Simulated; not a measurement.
## Geometry relaxation of C12Cl (part 2 of 3)

Continued. System: C12Cl (slab, 13 atoms in the cell). Method: DFT PBE, scalar-relativistic, plane waves, PAW, PAW set soft_1, no spin polarisation; cutoff 420 eV, 6×3×1 k-mesh, Gaussian smearing of 0.1 eV. The structure derives from a Materials Project entry. The input holds or restrains some coordinates.

Geometry of the input (Å; fractional positions):
```
4.9327  0.0000  0.0000
-1.2332  8.7859  0.0000
0.0000  0.0000  20.2907
C  0.0197  0.0788  0.1971
C  0.5197  0.0788  0.1971
C  0.2746  0.0985  0.2312
C  0.7746  0.0985  0.2312
C  0.2845  0.1379  0.2992
C  0.7845  0.1379  0.2992
C  0.0393  0.1572  0.3324
C  0.5393  0.1572  0.3324
C  0.0497  0.1987  0.4035
C  0.5497  0.1987  0.4035
C  0.3041  0.2163  0.4332
C  0.8041  0.2163  0.4332
Cl 0.6791  0.9663  0.4254
```

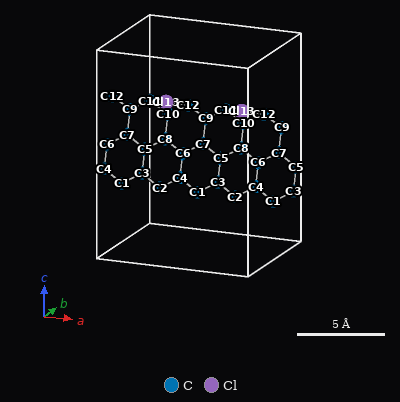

Figure 1. The geometry at step 5 of the log (ball-and-stick view of the 2 repeat of the cell, with the vacuum cut short, seen slightly off an axis; neighbours outside the cell are drawn fainter; atoms are numbered from 1 in the order of the input).

### What the program printed, continued
```
SCF iter   1: F=—  HF=-4076.914899 eV  |F-HF|=—  |Δ(HF+E_count)|=         —  Δρ=2.98e-3  dr2=6.16e-2  ethr=1.00e-4  p=-0.029 e·Å  D=-5.88e-3 V/Å  ΔV_dip=0.12 eV  dr2_dipole=5.45e-3  V_vac-E_F(+/−)=6.45/6.33 eV  ⟨swp⟩=1.3  Hψ=1434  notcnv=0  defer=65
efield: sawtooth ramp at fractional position 0.7952 (handed on by an earlier solve), width 0.0400; the density the first Hamiltonian is built on has a dipole p = -0.029 e·Å; the dipole correction subtracts the counter field D = -5.88e-3 V/Å, which shifts the + side's vacuum level by +0.12 eV against the − side's; the planar-averaged density in the ramp window peaks in size at 2.4e-7 e/Å³
preconditioner: auto → LDOS  [metal: Δε(μ)=0.035 eV  Ē_g=12.268 eV  σ=0.100 eV  W_gap=0.19  n_scr=84 (ndim 8)  ℏωp=9.3 eV  f_vac=0.772  D(μ)=12.61/eV (n_scr^D=68)  β→1.0]
SCF iter   2: F=—  HF=-4076.906721 eV  |F-HF|=—  |Δ(HF+E_count)|=   8.18e-3  Δρ=1.30e-3  dr2=3.41e-2  ethr=1.00e-4  p=-0.043 e·Å  D=-8.91e-3 V/Å  ΔV_dip=0.18 eV  dr2_dipole=5.78e-3  V_vac-E_F(+/−)=6.50/6.32 eV  ⟨swp⟩=2.1  Hψ=605  notcnv=0  defer=65
SCF iter   3: F=—  HF=-4076.904369 eV  |F-HF|=—  |Δ(HF+E_count)|=   2.35e-3  Δρ=4.67e-4  dr2=3.57e-3  ethr=6.21e-5  p=-0.042 e·Å  D=-8.60e-3 V/Å  ΔV_dip=0.17 eV  dr2_dipole=3.18e-4  V_vac-E_F(+/−)=6.50/6.33 eV  ⟨swp⟩=2.0  Hψ=433  notcnv=0  defer=65
SCF iter   4: F=—  HF=-4076.904229 eV  |F-HF|=—  |Δ(HF+E_count)|=   1.40e-4  Δρ=1.98e-4  dr2=6.18e-4  ethr=6.49e-6  p=-0.042 e·Å  D=-8.54e-3 V/Å  ΔV_dip=0.17 eV  dr2_dipole=8.49e-5  V_vac-E_F(+/−)=6.50/6.33 eV  ⟨swp⟩=2.4  Hψ=557  notcnv=0  defer=65
SCF iter   5: F=—  HF=-4076.904354 eV  |F-HF|=—  |Δ(HF+E_count)|=   1.25e-4  Δρ=1.67e-4  dr2=6.03e-4  ethr=1.12e-6  p=-0.041 e·Å  D=-8.50e-3 V/Å  ΔV_dip=0.17 eV  dr2_dipole=1.01e-4  V_vac-E_F(+/−)=6.50/6.33 eV  ⟨swp⟩=1.0  Hψ=368  notcnv=0  defer=65
SCF iter   6: F=-4076.904319 eV  HF=-4076.904370 eV  |F-HF|=5.10e-5  |Δ(HF+E_count)|=   1.63e-5  Δρ=6.09e-5  dr2=6.90e-5  ethr=1.82e-7  p=-0.041 e·Å  D=-8.50e-3 V/Å  ΔV_dip=0.17 eV  dr2_dipole=6.88e-6  V_vac-E_F(+/−)=6.50/6.33 eV  ⟨swp⟩=24.4  Hψ=4692  notcnv=0
SCF 2 converged in 6 iterations: F = -4076.904319 eV  dr2 = 6.90e-5
  greatest PAW one-centre occupation: 0.916 electrons in one spin orbital (limit 2), on the Cl atom at site 12 (counted from 0), in its partial waves of l = 0
relax step   2: F+E_penalty+E_count = -4076.90431911 eV  Δ(F+E_penalty+E_count) = -3.599e-1 eV  max|allowed force component| = 1.662e0 eV/Å  Δτ_max = 0.1950 Å  (6 SCF iters, dr2 threshold 1.00e-4 eV, accepted)
SCF iter   1: F=—  HF=-4077.207443 eV  |F-HF|=—  |Δ(HF+E_count)|=         —  Δρ=2.94e-3  dr2=5.62e-2  ethr=1.12e-3  p=-0.041 e·Å  D=-8.50e-3 V/Å  ΔV_dip=0.17 eV  dr2_dipole=2.11e-3  V_vac-E_F(+/−)=6.51/6.34 eV  ⟨swp⟩=3.9  Hψ=1013  notcnv=0  defer=69
efield: sawtooth ramp at fractional position 0.7952 (handed on by an earlier solve), width 0.0400; the density the first Hamiltonian is built on has a dipole p = -0.041 e·Å; the dipole correction subtracts the counter field D = -8.50e-3 V/Å, which shifts the + side's vacuum level by +0.17 eV against the − side's; the planar-averaged density in the ramp window peaks in size at 5.1e-7 e/Å³
preconditioner: auto → LDOS  [metal: Δε(μ)=0.030 eV  Ē_g=12.259 eV  σ=0.100 eV  W_gap=0.17  n_scr=84 (ndim 8)  ℏωp=9.3 eV  f_vac=0.771  D(μ)=12.98/eV (n_scr^D=68)  β→1.0]
SCF iter   2: F=—  HF=-4077.196204 eV  |F-HF|=—  |Δ(HF+E_count)|=   1.12e-2  Δρ=1.08e-3  dr2=1.57e-2  ethr=1.02e-4  p=-0.059 e·Å  D=-1.22e-2 V/Å  ΔV_dip=0.25 eV  dr2_dipole=1.77e-3  V_vac-E_F(+/−)=6.58/6.33 eV  ⟨swp⟩=2.0  Hψ=702  notcnv=0  defer=75
SCF iter   3: F=—  HF=-4077.195390 eV  |F-HF|=—  |Δ(HF+E_count)|=   8.13e-4  Δρ=5.64e-4  dr2=5.99e-3  ethr=2.86e-5  p=-0.060 e·Å  D=-1.23e-2 V/Å  ΔV_dip=0.25 eV  dr2_dipole=6.20e-4  V_vac-E_F(+/−)=6.58/6.34 eV  ⟨swp⟩=2.8  Hψ=550  notcnv=0  defer=75
SCF iter   4: F=—  HF=-4077.195105 eV  |F-HF|=—  |Δ(HF+E_count)|=   2.85e-4  Δρ=2.57e-4  dr2=1.20e-3  ethr=1.09e-5  p=-0.059 e·Å  D=-1.22e-2 V/Å  ΔV_dip=0.25 eV  dr2_dipole=1.65e-4  V_vac-E_F(+/−)=6.59/6.34 eV  ⟨swp⟩=1.0  Hψ=331  notcnv=0  defer=75
SCF iter   5: F=—  HF=-4077.195291 eV  |F-HF|=—  |Δ(HF+E_count)|=   1.86e-4  Δρ=1.73e-4  dr2=6.51e-4  ethr=2.17e-6  p=-0.060 e·Å  D=-1.23e-2 V/Å  ΔV_dip=0.25 eV  dr2_dipole=8.58e-5  V_vac-E_F(+/−)=6.59/6.34 eV  ⟨swp⟩=1.2  Hψ=355  notcnv=0  defer=75
SCF iter   6: F=-4077.195265 eV  HF=-4077.195269 eV  |F-HF|=4.31e-6  |Δ(HF+E_count)|=   2.15e-5  Δρ=4.28e-5  dr2=2.70e-5  ethr=1.82e-7  p=-0.060 e·Å  D=-1.24e-2 V/Å  ΔV_dip=0.25 eV  dr2_dipole=1.12e-9  V_vac-E_F(+/−)=6.59/6.34 eV  ⟨swp⟩=23.6  Hψ=4677  notcnv=0
SCF 3 converged in 6 iterations: F = -4077.195265 eV  dr2 = 2.70e-5
  greatest PAW one-centre occupation: 0.915 electrons in one spin orbital (limit 2), on the Cl atom at site 12 (counted from 0), in its partial waves of l = 0
relax step   3: F+E_penalty+E_count = -4077.19526493 eV  Δ(F+E_penalty+E_count) = -2.909e-1 eV  max|allowed force component| = 1.326e0 eV/Å  Δτ_max = 0.1950 Å  (6 SCF iters, dr2 threshold 1.00e-4 eV, accepted)
SCF iter   1: F=—  HF=-4077.440797 eV  |F-HF|=—  |Δ(HF+E_count)|=         —  Δρ=3.04e-3  dr2=6.51e-2  ethr=1.07e-3  p=-0.060 e·Å  D=-1.24e-2 V/Å  ΔV_dip=0.25 eV  dr2_dipole=7.50e-4  V_vac-E_F(+/−)=6.59/6.34 eV  ⟨swp⟩=4.0  Hψ=999  notcnv=0  defer=79
efield: sawtooth ramp at fractional position 0.7952 (handed on by an earlier solve), width 0.0400; the density the first Hamiltonian is built on has a dipole p = -0.060 e·Å; the dipole correction subtracts the counter field D = -1.24e-2 V/Å, which shifts the + side's vacuum level by +0.25 eV against the − side's; the planar-averaged density in the ramp window peaks in size at 5.3e-7 e/Å³
preconditioner: auto → LDOS  [metal: Δε(μ)=0.026 eV  Ē_g=12.246 eV  σ=0.100 eV  W_gap=0.15  n_scr=84 (ndim 8)  ℏωp=9.3 eV  f_vac=0.769  D(μ)=13.57/eV (n_scr^D=72)  β→1.0]
SCF iter   2: F=—  HF=-4077.427599 eV  |F-HF|=—  |Δ(HF+E_count)|=   1.32e-2  Δρ=1.01e-3  dr2=1.06e-2  ethr=1.18e-4  p=-0.081 e·Å  D=-1.66e-2 V/Å  ΔV_dip=0.34 eV  dr2_dipole=3.99e-4  V_vac-E_F(+/−)=6.68/6.34 eV  ⟨swp⟩=2.1  Hψ=684  notcnv=0  defer=79
SCF iter   3: F=—  HF=-4077.427542 eV  |F-HF|=—  |Δ(HF+E_count)|=   5.72e-5  Δρ=6.47e-4  dr2=9.02e-3  ethr=1.92e-5  p=-0.084 e·Å  D=-1.73e-2 V/Å  ΔV_dip=0.35 eV  dr2_dipole=1.18e-3  V_vac-E_F(+/−)=6.69/6.34 eV  ⟨swp⟩=2.0  Hψ=533  notcnv=0  defer=79
SCF iter   4: F=—  HF=-4077.427266 eV  |F-HF|=—  |Δ(HF+E_count)|=   2.76e-4  Δρ=3.46e-4  dr2=2.64e-3  ethr=1.64e-5  p=-0.084 e·Å  D=-1.74e-2 V/Å  ΔV_dip=0.35 eV  dr2_dipole=3.87e-4  V_vac-E_F(+/−)=6.69/6.34 eV  ⟨swp⟩=1.0  Hψ=331  notcnv=0  defer=79
SCF iter   5: F=—  HF=-4077.427394 eV  |F-HF|=—  |Δ(HF+E_count)|=   1.28e-4  Δρ=1.84e-4  dr2=7.39e-4  ethr=4.79e-6  p=-0.085 e·Å  D=-1.75e-2 V/Å  ΔV_dip=0.36 eV  dr2_dipole=1.02e-4  V_vac-E_F(+/−)=6.70/6.34 eV  ⟨swp⟩=1.0  Hψ=331  notcnv=0  defer=79
SCF iter   6: F=-4077.427373 eV  HF=-4077.427381 eV  |F-HF|=7.76e-6  |Δ(HF+E_count)|=   1.30e-5  Δρ=4.20e-5  dr2=2.47e-5  ethr=1.82e-7  p=-0.085 e·Å  D=-1.76e-2 V/Å  ΔV_dip=0.36 eV  dr2_dipole=2.49e-7  V_vac-E_F(+/−)=6.70/6.34 eV  ⟨swp⟩=23.7  Hψ=4647  notcnv=0
SCF 4 converged in 6 iterations: F = -4077.427373 eV  dr2 = 2.47e-5
  greatest PAW one-centre occupation: 0.914 electrons in one spin orbital (limit 2), on the Cl atom at site 12 (counted from 0), in its partial waves of l = 0
relax step   4: F+E_penalty+E_count = -4077.42737300 eV  Δ(F+E_penalty+E_count) = -2.321e-1 eV  max|allowed force component| = 9.955e-1 eV/Å  Δτ_max = 0.2000 Å  (6 SCF iters, dr2 threshold 1.00e-4 eV, accepted)
SCF iter   1: F=—  HF=-4077.603391 eV  |F-HF|=—  |Δ(HF+E_count)|=         —  Δρ=2.99e-3  dr2=7.19e-2  ethr=1.12e-3  p=-0.085 e·Å  D=-1.76e-2 V/Å  ΔV_dip=0.36 eV  dr2_dipole=4.87e-4  V_vac-E_F(+/−)=6.70/6.34 eV  ⟨swp⟩=3.9  Hψ=987  notcnv=0  defer=79
efield: sawtooth ramp at fractional position 0.7952 (handed on by an earlier solve), width 0.0400; the density the first Hamiltonian is built on has a dipole p = -0.085 e·Å; the dipole correction subtracts the counter field D = -1.76e-2 V/Å, which shifts the + side's vacuum level by +0.36 eV against the − side's; the planar-averaged density in the ramp window peaks in size at 2.6e-7 e/Å³
preconditioner: auto → LDOS  [metal: Δε(μ)=0.023 eV  Ē_g=12.228 eV  σ=0.100 eV  W_gap=0.13  n_scr=84 (ndim 8)  ℏωp=9.3 eV  f_vac=0.767  D(μ)=13.79/eV (n_scr^D=76)  β→1.0]
SCF iter   2: F=—  HF=-4077.590327 eV  |F-HF|=—  |Δ(HF+E_count)|=   1.31e-2  Δρ=1.01e-3  dr2=1.08e-2  ethr=1.31e-4  p=-0.109 e·Å  D=-2.24e-2 V/Å  ΔV_dip=0.46 eV  dr2_dipole=6.94e-5  V_vac-E_F(+/−)=6.80/6.34 eV  ⟨swp⟩=2.5  Hψ=640  notcnv=0  defer=79
SCF iter   3: F=—  HF=-4077.590212 eV  |F-HF|=—  |Δ(HF+E_count)|=   1.15e-4  Δρ=7.24e-4  dr2=1.14e-2  ethr=1.96e-5  p=-0.113 e·Å  D=-2.33e-2 V/Å  ΔV_dip=0.47 eV  dr2_dipole=1.45e-3  V_vac-E_F(+/−)=6.81/6.34 eV  ⟨swp⟩=2.0  Hψ=572  notcnv=0  defer=79
SCF iter   4: F=—  HF=-4077.589789 eV  |F-HF|=—  |Δ(HF+E_count)|=   4.23e-4  Δρ=3.83e-4  dr2=3.29e-3  ethr=1.96e-5  p=-0.114 e·Å  D=-2.35e-2 V/Å  ΔV_dip=0.48 eV  dr2_dipole=4.74e-4  V_vac-E_F(+/−)=6.82/6.34 eV  ⟨swp⟩=1.0  Hψ=331  notcnv=0  defer=79
SCF iter   5: F=—  HF=-4077.589888 eV  |F-HF|=—  |Δ(HF+E_count)|=   9.88e-5  Δρ=1.66e-4  dr2=6.51e-4  ethr=5.98e-6  p=-0.116 e·Å  D=-2.38e-2 V/Å  ΔV_dip=0.48 eV  dr2_dipole=1.05e-4  V_vac-E_F(+/−)=6.83/6.34 eV  ⟨swp⟩=1.0  Hψ=331  notcnv=0  defer=79
SCF iter   6: F=-4077.589895 eV  HF=-4077.589895 eV  |F-HF|=2.73e-7  |Δ(HF+E_count)|=   6.69e-6  Δρ=3.02e-5  dr2=1.28e-5  ethr=1.82e-7  p=-0.116 e·Å  D=-2.39e-2 V/Å  ΔV_dip=0.49 eV  dr2_dipole=4.47e-7  V_vac-E_F(+/−)=6.83/6.34 eV  ⟨swp⟩=23.6  Hψ=4545  notcnv=0
SCF 5 converged in 6 iterations: F = -4077.589895 eV  dr2 = 1.28e-5
  greatest PAW one-centre occupation: 0.913 electrons in one spin orbital (limit 2), on the Cl atom at site 12 (counted from 0), in its partial waves of l = 0
relax step   5: F+E_penalty+E_count = -4077.58989453 eV  Δ(F+E_penalty+E_count) = -1.625e-1 eV  max|allowed force component| = 6.704e-1 eV/Å  Δτ_max = 0.1950 Å  (6 SCF iters, dr2 threshold 1.00e-4 eV, accepted)
SCF iter   1: F=—  HF=-4077.704514 eV  |F-HF|=—  |Δ(HF+E_count)|=         —  Δρ=3.03e-3  dr2=8.04e-2  ethr=1.37e-3  p=-0.116 e·Å  D=-2.39e-2 V/Å  ΔV_dip=0.49 eV  dr2_dipole=8.59e-4  V_vac-E_F(+/−)=6.83/6.34 eV  ⟨swp⟩=4.0  Hψ=1139  notcnv=0  defer=79
efield: sawtooth ramp at fractional position 0.7952 (handed on by an earlier solve), width 0.0400; the density the first Hamiltonian is built on has a dipole p = -0.116 e·Å; the dipole correction subtracts the counter field D = -2.39e-2 V/Å, which shifts the + side's vacuum level by +0.49 eV against the − side's; the planar-averaged density in the ramp window peaks in size at 4.4e-7 e/Å³
preconditioner: auto → LDOS  [metal: Δε(μ)=0.021 eV  Ē_g=12.206 eV  σ=0.100 eV  W_gap=0.12  n_scr=84 (ndim 8)  ℏωp=9.3 eV  f_vac=0.765  D(μ)=13.61/eV (n_scr^D=72)  β→1.0]
SCF iter   2: F=—  HF=-4077.691169 eV  |F-HF|=—  |Δ(HF+E_count)|=   1.33e-2  Δρ=1.03e-3  dr2=1.12e-2  ethr=1.46e-4  p=-0.145 e·Å  D=-2.99e-2 V/Å  ΔV_dip=0.61 eV  dr2_dipole=5.99e-6  V_vac-E_F(+/−)=6.94/6.34 eV  ⟨swp⟩=2.0  Hψ=530  notcnv=0  defer=79
SCF iter   3: F=—  HF=-4077.690898 eV  |F-HF|=—  |Δ(HF+E_count)|=   2.71e-4  Δρ=7.75e-4  dr2=1.28e-2  ethr=2.05e-5  p=-0.149 e·Å  D=-3.06e-2 V/Å  ΔV_dip=0.62 eV  dr2_dipole=1.41e-3  V_vac-E_F(+/−)=6.96/6.33 eV  ⟨swp⟩=2.0  Hψ=581  notcnv=0  defer=79
SCF iter   4: F=—  HF=-4077.690207 eV  |F-HF|=—  |Δ(HF+E_count)|=   6.91e-4  Δρ=3.70e-4  dr2=2.90e-3  ethr=2.05e-5  p=-0.150 e·Å  D=-3.09e-2 V/Å  ΔV_dip=0.63 eV  dr2_dipole=3.76e-4  V_vac-E_F(+/−)=6.96/6.34 eV  ⟨swp⟩=1.0  Hψ=331  notcnv=0  defer=79
SCF iter   5: F=—  HF=-4077.690388 eV  |F-HF|=—  |Δ(HF+E_count)|=   1.82e-4  Δρ=1.49e-4  dr2=4.99e-4  ethr=5.28e-6  p=-0.152 e·Å  D=-3.14e-2 V/Å  ΔV_dip=0.64 eV  dr2_dipole=8.75e-5  V_vac-E_F(+/−)=6.97/6.34 eV  ⟨swp⟩=2.0  Hψ=350  notcnv=0  defer=79
SCF iter   6: F=-4077.690382 eV  HF=-4077.690383 eV  |F-HF|=1.23e-6  |Δ(HF+E_count)|=   5.07e-6  Δρ=3.01e-5  dr2=1.54e-5  ethr=1.82e-7  p=-0.153 e·Å  D=-3.14e-2 V/Å  ΔV_dip=0.64 eV  dr2_dipole=2.71e-6  V_vac-E_F(+/−)=6.97/6.34 eV  ⟨swp⟩=23.4  Hψ=4546  notcnv=0
SCF 6 converged in 6 iterations: F = -4077.690382 eV  dr2 = 1.54e-5
relax step   6: F+E_penalty+E_count = -4077.69038202 eV  Δ(F+E_penalty+E_count) = -1.005e-1 eV  max|allowed force component| = 3.343e-1 eV/Å  Δτ_max = 0.2000 Å  (6 SCF iters, dr2 threshold 1.00e-4 eV, accepted)
SCF iter   1: F=—  HF=-4077.737617 eV  |F-HF|=—  |Δ(HF+E_count)|=         —  Δρ=2.95e-3  dr2=8.09e-2  ethr=1.46e-3  p=-0.153 e·Å  D=-3.14e-2 V/Å  ΔV_dip=0.64 eV  dr2_dipole=2.19e-3  V_vac-E_F(+/−)=6.97/6.34 eV  ⟨swp⟩=4.0  Hψ=936  notcnv=0  defer=79
efield: sawtooth ramp at fractional position 0.7952 (handed on by an earlier solve), width 0.0400; the density the first Hamiltonian is built on has a dipole p = -0.153 e·Å; the dipole correction subtracts the counter field D = -3.14e-2 V/Å, which shifts the + side's vacuum level by +0.64 eV against the − side's; the planar-averaged density in the ramp window peaks in size at 5.0e-7 e/Å³
preconditioner: auto → LDOS  [metal: Δε(μ)=0.020 eV  Ē_g=12.183 eV  σ=0.100 eV  W_gap=0.11  n_scr=84 (ndim 8)  ℏωp=9.3 eV  f_vac=0.763  D(μ)=13.31/eV (n_scr^D=68)  β→1.0]
SCF iter   2: F=—  HF=-4077.725583 eV  |F-HF|=—  |Δ(HF+E_count)|=   1.20e-2  Δρ=9.72e-4  dr2=9.29e-3  ethr=1.47e-4  p=-0.185 e·Å  D=-3.82e-2 V/Å  ΔV_dip=0.77 eV  dr2_dipole=2.82e-5  V_vac-E_F(+/−)=7.10/6.33 eV  ⟨swp⟩=2.0  Hψ=666  notcnv=0  defer=79
SCF iter   3: F=—  HF=-4077.725244 eV  |F-HF|=—  |Δ(HF+E_count)|=   3.39e-4  Δρ=6.98e-4  dr2=1.01e-2  ethr=1.69e-5  p=-0.187 e·Å  D=-3.85e-2 V/Å  ΔV_dip=0.78 eV  dr2_dipole=7.97e-4  V_vac-E_F(+/−)=7.11/6.33 eV  ⟨swp⟩=2.2  Hψ=572  notcnv=0  defer=79
SCF iter   4: F=—  HF=-4077.724485 eV  |F-HF|=—  |Δ(HF+E_count)|=   7.59e-4  Δρ=2.85e-4  dr2=1.74e-3  ethr=1.69e-5  p=-0.190 e·Å  D=-3.90e-2 V/Å  ΔV_dip=0.79 eV  dr2_dipole=2.36e-4  V_vac-E_F(+/−)=7.12/6.33 eV  ⟨swp⟩=2.0  Hψ=356  notcnv=0  defer=79
SCF iter   5: F=—  HF=-4077.724626 eV  |F-HF|=—  |Δ(HF+E_count)|=   1.41e-4  Δρ=1.59e-4  dr2=5.63e-4  ethr=3.16e-6  p=-0.191 e·Å  D=-3.93e-2 V/Å  ΔV_dip=0.80 eV  dr2_dipole=8.04e-5  V_vac-E_F(+/−)=7.13/6.33 eV  ⟨swp⟩=1.0  Hψ=331  notcnv=0  defer=79
SCF iter   6: F=-4077.724630 eV  HF=-4077.724624 eV  |F-HF|=5.78e-6  |Δ(HF+E_count)|=   2.32e-6  Δρ=2.33e-5  dr2=5.77e-6  ethr=5.05e-8  p=-0.192 e·Å  D=-3.94e-2 V/Å  ΔV_dip=0.80 eV  dr2_dipole=1.04e-7  V_vac-E_F(+/−)=7.13/6.33 eV  ⟨swp⟩=23.7  Hψ=4564  notcnv=0
SCF 7 converged in 6 iterations: F = -4077.724630 eV  dr2 = 5.77e-6
  greatest PAW one-centre occupation: 0.912 electrons in one spin orbital (limit 2), on the Cl atom at site 12 (counted from 0), in its partial waves of l = 0
relax step   7: F+E_penalty+E_count = -4077.72462984 eV  Δ(F+E_penalty+E_count) = -3.425e-2 eV  max|allowed force component| = 1.187e-2 eV/Å  Δτ_max = 0.2000 Å  (6 SCF iters, dr2 threshold 2.78e-5 eV, accepted)
iter 1 solved again at ethr=1.04e-8 eV; its pass at ethr=3.10e-3 eV (dr2=5.73e-6 eV) is discarded
```

Timing: a run of the PBE relaxation behind this (13 atoms in its input) took 56 s of wall time on 4 threads of Intel Xeon Platinum 8488C (Sapphire Rapids), with a peak memory of 1.4 GiB. The command was `dft run input.yaml --threads 4 --pin off --max-ram 12288MiB --backend cpu --events-out ev --progress --plain --runs-dir out`. The host was shared, so the time is rough. The program was a development build.
